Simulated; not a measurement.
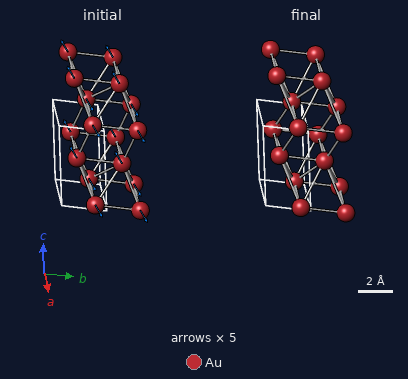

The structure of solid Au (set up in P-1) before (left) and after (right) a relaxation, at one scale. The blue arrows give the displacements, 5 times their true length.

Style: ball-and-stick. Shown: the cell of the calculation, repeated 2 × 2 × 2 with one cell outlined, from a free direction.

Case: the database's cell, atoms relaxed.

Theory: DFT r2SCAN, scalar-relativistic, plane waves, PAW.

The input:
```yaml
crystal:
  lattice:
    - [2.8154890579, 0.0, 0.0]
    - [-0.0129553469, 2.8201795887, 0.0]
    - [-1.1378916452, -1.1854109603, 4.9240140333]
  atoms:
    - { symbol: Au, position: [0.327138, 0.334038, 0.725945] }
    - { symbol: Au, position: [0.672862, 0.665962, 0.274055] }
basis:
  ecutwfc: 500
kpoints:
  mp_grid: { grid: [16, 16, 8] }
hamiltonian:
  xc: r2scan
scf:
  occupations: { method: gaussian, width: 0.1 }
output:
  forces: true
  stress: true
  eigenvalues: true
relax:
  adjacent_minimum: "off"
  f_tol: 0.01
  max_steps: 40
```

Launched with:
```bash
dft run input.yaml --threads 1 --pin off --max-ram 2560MiB --backend cpu --events-out ev --progress --plain --runs-dir out
```

### What changed between the two?

The run was cut off at its time limit before the relaxation converged, so the last structure is only a point on the way. Over 7 accepted moves (8 points after the start) the energy falls by 2.8 meV per atom. Largest force component: 0.034 eV/Å at the start, 0.028 eV/Å at the end. 1 step only repeated the SCF at the same geometry. The forces were under the threshold at step 4 (counted from 0), but the run went on from there. The largest moves, 0.21 Å, are those of Au1 and Au2. Au1 goes roughly along [−3 −1 1]. The lattice vectors keep their values. Some distances before and after: Au1–Au2 3.052 → 3.390 Å, Au1–Au2 (another image) 3.001 → 3.211 Å, Au1–Au2 (another image) 2.917 → 2.779 Å, Au1–Au2 (another image) 2.982 → 2.996 Å. The space group stays P-1 (No. 2). The run took 6.4 min on 1 thread of Intel(R) Xeon(R) 6975P-C (Granite Rapids), on a shared host, peak memory 1.2 GiB.
